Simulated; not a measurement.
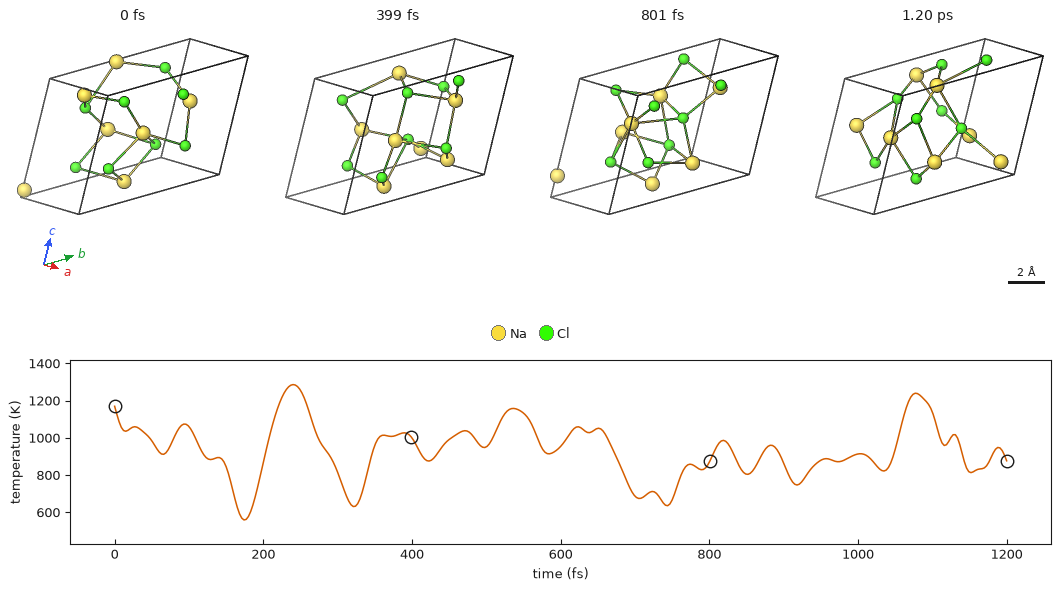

Molecular dynamics of NaCl with a Na vacancy (15 atoms in the cell), 1.20 ps long. It starts from the last geometry of an earlier run, with fresh velocities. Frames and the history of the run. A ball-and-stick model of the reduced simulation cell, seen slightly off an axis. Atoms that leave the cell re-enter on the other side. Bonds to atoms that aren't drawn are left out. Lengths and directions refer to the drawn axes.

Level of theory: DFT PBE, scalar-relativistic, plane waves, PAW. Run with plane-wave cutoff 420 eV; k-point mesh 2 × 2 × 2; Fermi-Dirac smearing 0.05 eV; low-accuracy preset; constant energy (NVE); velocities drawn for 1170 K; time step 3 fs.

What do the frames and curves show?

Answer. Root-mean-square distances from the starting positions over the second half, with the common drift of all atoms taken out: Cl 2.04 Å, Na 1.71 Å. That is a large part of the typical shortest distance between atoms in the first frame, about 2.7 Å and still growing: the atoms leave their places as in a liquid. The mean temperature in the second half is 900 K (standard deviation 129 K). The potential energy in the second half lies on average 32.6 meV per atom above the first frame. The total energy stays between −0.16 and 0.14 meV per atom of its start. A straight-line fit has a slope that amounts to −0.018 meV per atom over 1.20 ps (under 0.1 % of the mean kinetic energy), its mean offset in the second half is under 0.1 %, and the ripple about the line is 0.3 % of the kinetic energy's fluctuation. With a drift under 2 % and a ripple under 7 %, the integration is accurate.

Limits of the set-up: the cell has an odd number of electrons but was run without spin polarisation; the k-point mesh may be coarse for a cell with partly filled bands; the program's low-accuracy preset was used; the periodic images lie only 8.3 Å apart, so the values are limited by the cell's size.

Cost: 27 min on 2 threads of Arm Neoverse V2 (shared host), peak memory 1 GiB.
